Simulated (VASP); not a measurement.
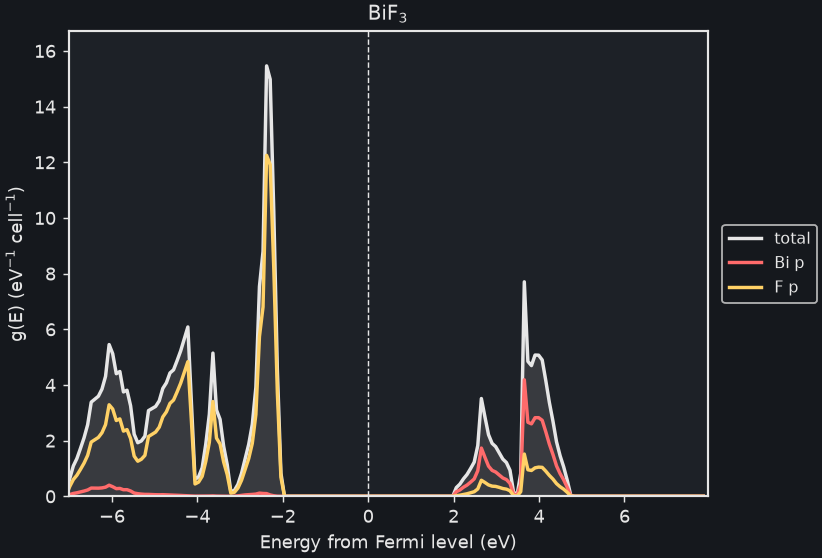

Density of states. Energies are counted from the Fermi level. The partial curves are projected inside the PAW spheres; the rest of the total lies in parts that aren't drawn and between the spheres.

This input was run:

POSCAR:
```
BiF3
1.0
    0.0000000000      2.8926500000      2.8926500000
    2.8926500000      0.0000000000      2.8926500000
    2.8926500000      2.8926500000      0.0000000000
Bi F
1 3
Direct
    0.0000000000      0.0000000000      0.0000000000
    0.5000000000      0.5000000000      0.5000000000
    0.2500000000      0.2500000000      0.2500000000
    0.7500000000      0.7500000000      0.7500000000
```

INCAR.step1:
```
PREC     = Accurate       # precision mode
ENCUT    = 520            # plane-wave cutoff, eV
EDIFF    = 1E-7           # SCF threshold, eV
ISMEAR   = -1             # smearing method
SIGMA    = 0.01           # smearing width, eV
LREAL    = False          # projectors in reciprocal space
LASPH    = True           # aspherical terms in the spheres
NELM     = 100            # most SCF steps
ALGO     = Normal         # electronic algorithm
ISIF     = 2              # what is computed and relaxed
LWAVE    = False          # write WAVECAR
LCHARG   = True           # write CHGCAR
GGA      = PE             # functional
NBANDS   = 26             # bands
```

KPOINTS.step1:
```
regular mesh
0
Gamma
  8 8 8
```

INCAR.step2:
```
PREC     = Accurate       # precision mode
ENCUT    = 520            # plane-wave cutoff, eV
EDIFF    = 1E-7           # SCF threshold, eV
ISMEAR   = -5             # smearing method
SIGMA    = 0.01           # smearing width, eV
LREAL    = False          # projectors in reciprocal space
LASPH    = True           # aspherical terms in the spheres
NELM     = 100            # most SCF steps
ALGO     = Normal         # electronic algorithm
ISIF     = 2              # what is computed and relaxed
LWAVE    = False          # write WAVECAR
LCHARG   = False          # write CHGCAR
GGA      = PE             # functional
LORBIT   = 10             # projections on sites
NEDOS    = 1001           # points of the DOS
ICHARG   = 11             # starting density
```

KPOINTS.step2:
```
regular mesh
0
Gamma
  12 12 12
```

System: BiF₃, space group Fm-3m (No. 225), 4 atoms in the primitive cell.

Computed with VASP: PBE, VASP PAW PBE potentials, release 64 (Bi_d, F), no spin polarisation, no spin-orbit coupling, 8×8×8 k mesh in the self-consistent step, 520 eV cutoff, Fermi-Dirac smearing of 0.01 eV.

Is there a gap at the Fermi level, and how wide?

There is a gap; over the k points computed it is 4.03 eV.

Which states form the band edges?

By projected weight, the top eV of the valence band is F p almost alone (inside the spheres); the bottom eV of the conduction band is Bi p (70 %) and F p (23 %).

The density of states was taken on a 12×12×12 mesh with the tetrahedron method. Spin-orbit coupling is left out, which matters for Bi.

The VASP run behind this (4 atoms in its input) took 81 s of wall time on one MPI rank of Intel Xeon Platinum 8488C (Sapphire Rapids). The command was `mpirun -np 1 vasp_std > vasp.out`. The host was shared with other jobs.
